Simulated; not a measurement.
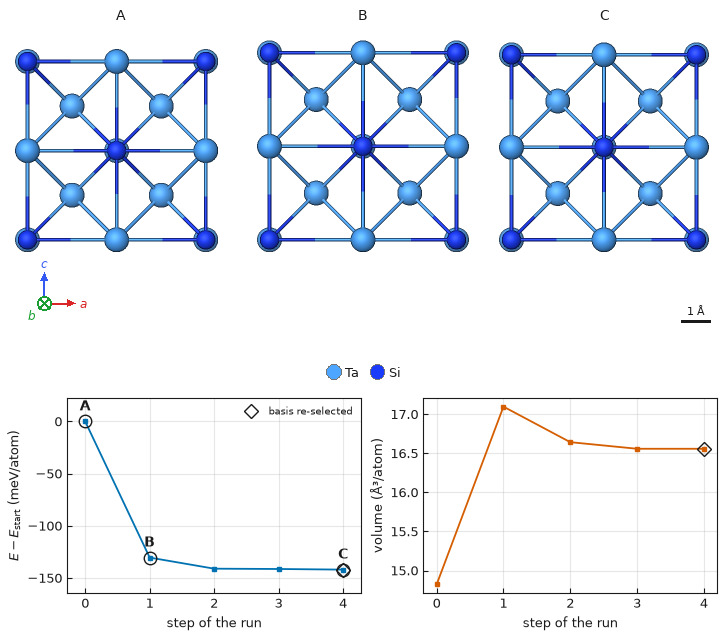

Frames of a relaxation of solid Ta₃Si (a generated structure, set up in Fm-3m) (coarse preliminary run), marked on the history of the run. A ball-and-stick model of the conventional cell (4 times the calculation's cell), seen along the b axis. Lengths and directions refer to the drawn axes.

Case: Ru → Si on all its sites, cell and atoms relaxed.

These are results of an electronic-structure code, DFT r2SCAN, scalar-relativistic, plane waves, PAW, not measurements.

The input:
```yaml
crystal:
  lattice:
    - [0.0, 3.0949032652, 3.0949032652]
    - [3.0949032652, 0.0, 3.0949032652]
    - [3.0949032652, 3.0949032652, 0.0]
  atoms:
    - { symbol: Ta, position: [0.25, 0.25, 0.25] }
    - { symbol: Ta, position: [0.75, 0.75, 0.75] }
    - { symbol: Ta, position: [0.5, 0.5, 0.5] }
    - { symbol: Si, position: [0.0, 0.0, 0.0] }
basis:
  ecutwfc: 500
kpoints:
  mp_grid: { grid: [6, 6, 6] }
hamiltonian:
  xc: r2scan
scf:
  occupations: { method: gaussian, width: 0.1 }
output:
  forces: true
  stress: true
  eigenvalues: true
relax:
  adjacent_minimum: "off"
  f_tol: 0.05
  max_steps: 60
  cell: { stress_tol: 0.5 }
```

Command:
```bash
dft run input.yaml --threads 1 --pin off --max-ram 2560MiB --backend cpu --events-out ev --progress --plain --runs-dir out
```

### What happens along the run?

The atoms keep their places relative to the cell (all moves are under 0.005 Å). The drawn cell changes as follows: a = b = c 6.190 → 6.423 Å (+3.8 %); the volume changes by +11.7 %. Near-neighbour distances that change, for instance: Ta3–Si4 3.095 → 3.211 Å, Ta1–Ta2 3.095 → 3.211 Å, Ta1–Ta3 2.680 → 2.781 Å, Ta1–Si4 2.680 → 2.781 Å. The space group stays Fm-3m (No. 225). Over 3 accepted moves (4 points after the start) the energy falls by 142 meV per atom. All forces vanish by symmetry, so only the cell relaxes. Pressure: 28.65 GPa at the start and 0.01 GPa at the end. The SCF was repeated once at an unchanged geometry on a basis and grid sized afresh for the cell, which shifted the energy by 0.6 meV per atom at most. Cost: 18 s on 1 thread of Arm Neoverse V2, on a shared host, peak memory 0.54 GiB. Energy changes below include the shifts from bases selected anew. From step 0 to 1: volume +15.3 %, energy −130 meV per atom. From step 1 to 4: volume −3.2 %, energy −11.5 meV per atom.

| step | E − E(0), meV/atom | pressure, GPa | volume, Å³/atom | note |
| --- | --- | --- | --- | --- |
| 0 | 0.00 | 28.65 | 14.822 |  |
| 1 | -130.41 | -6.21 | 17.097 |  |
| 2 | -141.05 | -1.06 | 16.643 |  |
| 3 | -141.35 | -0.01 | 16.558 |  |
| 4 | -141.96 | 0.01 | 16.558 | same geometry, new basis |
